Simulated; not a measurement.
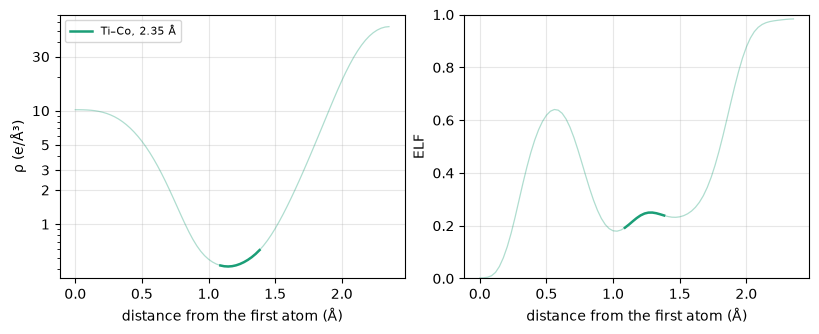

Figure 1: TiCo. Valence pseudo-density and ELF along straight lines between neighbouring atoms. Thin, pale parts lie inside the atomic spheres.

Space group P4mm; a cell that goes back to a database of computed crystals (as listed there, or changed since), not necessarily the ambient phase; not relaxed (largest force 1.5 eV/Å); computed pressure about 6 GPa in this cell; spin-polarised.

These are results of an electronic-structure code, DFT PBEsol, scalar-relativistic, plane waves, PAW, not measurements.

Core electrons are frozen (PAW), and the valence fields are smoothed inside the atomic spheres.

```yaml
crystal:
  lattice:
    - [0.00000, 0.00000, 2.93850]
    - [2.93850, 0.00000, 0.00000]
    - [0.00000, 2.93850, 0.00000]
  atoms:
    - { symbol: Ti, position: [0.00000, 0.00000, 0.93194] }
    - { symbol: Co, position: [0.50000, 0.50000, 0.55528] }
```

What can be read from the curves?

Ti–Co (2.35 Å): ρ at the midpoint is about 0.43 e/Å³; the ELF is about 0.25 at the midpoint: no localised pair shows between them.

Timing: the PBEsol single point behind this (2 atoms in its input) took 36 s of wall time on 2 threads of Intel Xeon 6975P-C (Granite Rapids), with a peak memory of 1 GiB. The host was shared, so the time is rough. The program was a development build.
